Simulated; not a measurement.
AgRh

Input

```
crystal:
  lattice:
    - [2.7775881998, 0.0, 0.0]
    - [-1.3887940999, 2.4054619423, 0.0]
    - [0.0, 0.0, 4.808602]
  atoms:
    - { symbol: Ag, position: [0.0, 0.0, 0.5] }
    - { symbol: Rh, position: [0.6666666667, 0.3333333333, 0.0] }
hamiltonian:
  xc: pbe
  pseudopotentials: { kind: paw }
kpoints:
  mp_grid: { grid: [9, 9, 5] }
scf:
  occupations: { method: fermi_dirac, width: 0.05 }
output:
  forces: true
  stress: true
  eigenvalues: true
  write_density: true
  write_potential: true
  elf: true
  volumetric_format: npy
```

Run with:

```sh
dft run input.yaml --threads 2 --pin off --max-ram 5632MiB --backend cpu --events-out ev --progress --plain --runs-dir out
```

Below, planes, directions and counts refer to the conventional cell (a = 2.78 Å, b = 2.78 Å, c = 4.81 Å, α = 90.00°, β = 90.00°, γ = 120.00°).

Space group P-6m2; a cell that goes back to a database of computed crystals (as listed there, or changed since), not necessarily the ambient phase; computed pressure about −2 GPa in this cell.

The calculation used Kohn-Sham DFT of a periodic cell, PBE, built-in PAW.

**What can the converged valence pseudo-density and electron localisation function tell about the bonding?**

Ag–Rh (2.89 Å): the density is about 0.24 e/Å³ at the midpoint; the ELF is about 0.20 at the midpoint: no shared electron pair shows on this line.

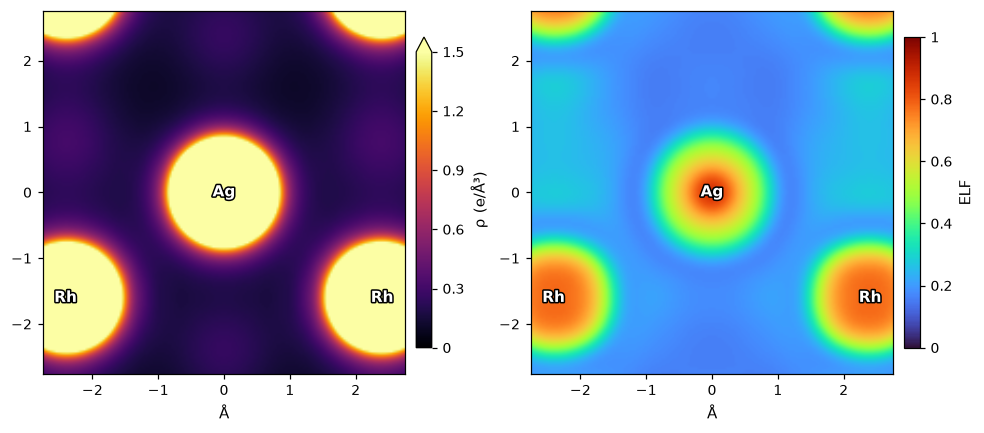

Computed valence pseudo-density and electron localisation function on the (110) plane of the conventional cell, in this order. 

Timing: the PBE single point behind this (2 atoms in its input) needed 2.1 s of wall time on 2 threads of Arm Neoverse V2, with a peak memory of 0.31 GiB. The host was shared with other jobs. The program was a development build.
